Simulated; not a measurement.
# LaMg: what the fields show

```xyz
2
Lattice="3.8393 0.0000 0.0000 0.0000 3.8393 0.0000 0.0000 0.0000 3.8393" Properties=species:S:1:pos:R:3 pbc="T T T"
La    1.9197    1.9197    1.9197
Mg    0.0000    0.0000    0.0000
```

Space group Pm-3m.

All numbers below come from an electronic-structure code, Kohn-Sham DFT of a periodic cell, PBEsol with D3(BJ), built-in PAW.

In a PAW calculation such maps are meaningful between the atoms, not at the nuclei.

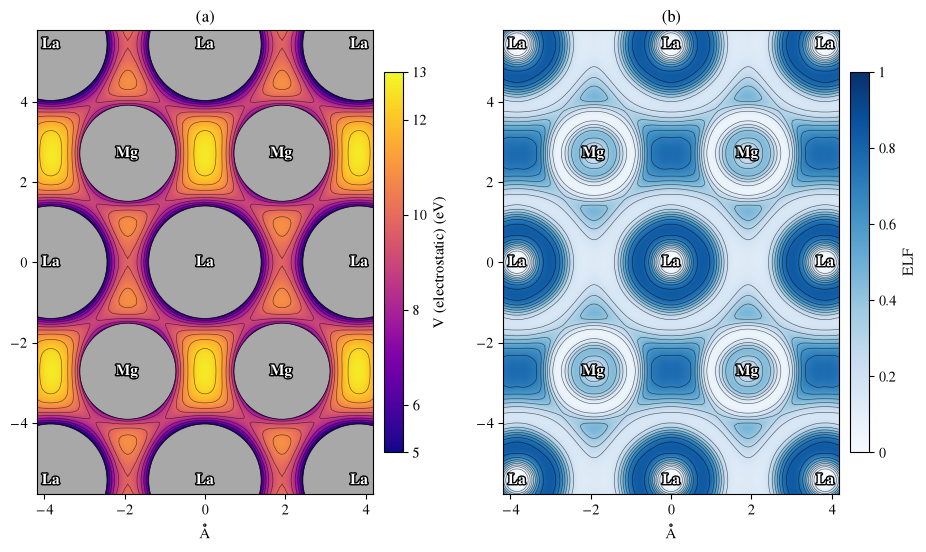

Figure 1. (a) electrostatic potential (local pseudopotential plus Hartree) felt by an electron; (b) ELF on the (011) plane of the conventional cell. Grey discs cover the atomic cores in the potential map.

Question: What does the map show?

Answer:
- Atoms in the plane: La and Mg.
- La–Mg (3.32 Å): the ELF is about 0.15 at the midpoint; no shared electron pair shows on this line.
- The features right at La lie inside the PAW spheres, where the map follows smoothed inner orbitals and isn't to be read closely.
- Outside the cores the potential energy rises away from the atoms and is highest about 1.9 Å from the nearest atoms; its zero is arbitrary.

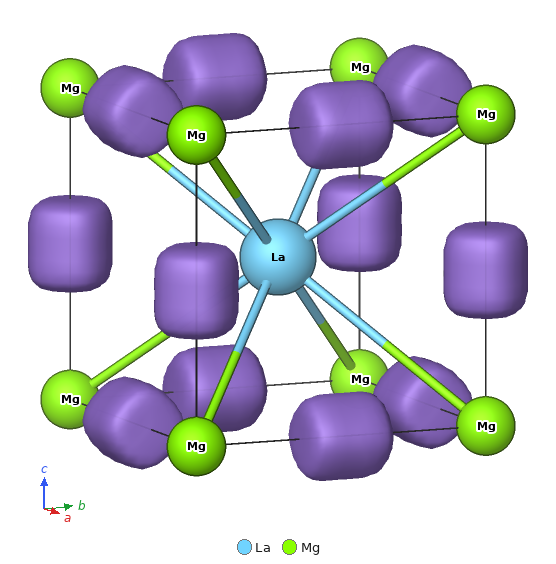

Figure 2. Isosurface of the ELF at 0.65 (purple), seen slightly off an axis. Core shells and regions of very low density are left out. Sticks mark near contacts.

Question: Identify the bonds, lone pairs and shells in this picture.

Answer: At this value the surface marks out three pockets between the atoms, centred on no nucleus (multi-centre or interstitial), counted in one cell of 2 atoms. Regions shared between cells count once.

Question: Does the calculation give a band gap?

Answer: It has no gap at the Fermi level in this calculation.

Run time: the PBEsol+D3(BJ) cell relaxation behind this (2 atoms in its input) took 5.2 s of wall time on 2 threads of Arm Neoverse V1, with a peak memory of 0.33 GiB. Launch command: `dft run input.yaml --threads 2 --pin off --max-ram 5632MiB --backend cpu --events-out ev --progress --plain --runs-dir out`. The host was shared, and the program was a development build.
